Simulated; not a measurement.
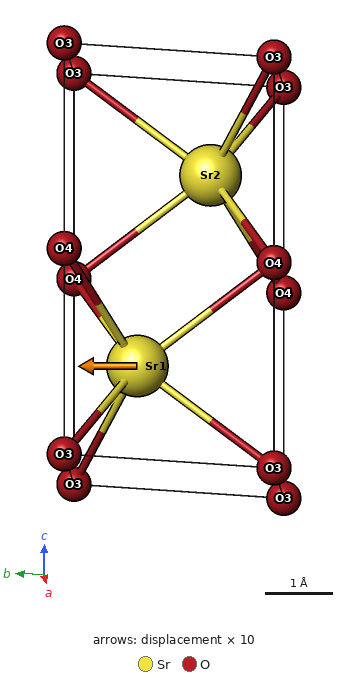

A symmetric starting cell of SrO. The orange arrows show how the atoms are displaced, magnified 10 times. The picture is a ball-and-stick view of the cell of the calculation, seen from a free direction.

The calculation used DFT PBE, scalar-relativistic, plane waves, PAW. (plane-wave cutoff 420 eV; k-point mesh 9 × 9 × 6; occupations gaussian; smearing width 0.02 eV; no spin polarisation)

### Describe the change and its computed effect.

A single atom, Sr1, is moved by 0.09 Å along [1 2 0]. No relaxation follows. The starting cell wasn't computed here and needn't be at equilibrium, so the pressure needn't be due to the change alone. Near-neighbour distances before and after: O–Sr 2.574 → 2.539 to 2.646 Å. The space group (tolerance 0.01 Å) goes from P6_3/mmc (No. 194) to Amm2 (No. 38). The pressure is 1.6 GPa (not all of it need come from the change, since the unchanged cell can be under pressure at this level too). The principal stresses (compression positive) are 1.5 GPa along c and 1.6 GPa across it. The largest force is 0.3 eV/Å, on Sr1, along [−1 −2 0]. The forces mostly point back along the displacements (cosine −0.85).

Run time: the PBE single point behind this (4 atoms in its input) needed 5.4 s of wall time on one thread (processor not recorded). The command was `dft run input.yaml --threads 1 --pin off --max-ram 1331MiB --backend cpu --events-out ev --progress --plain --runs-dir out`. The program was a development build.
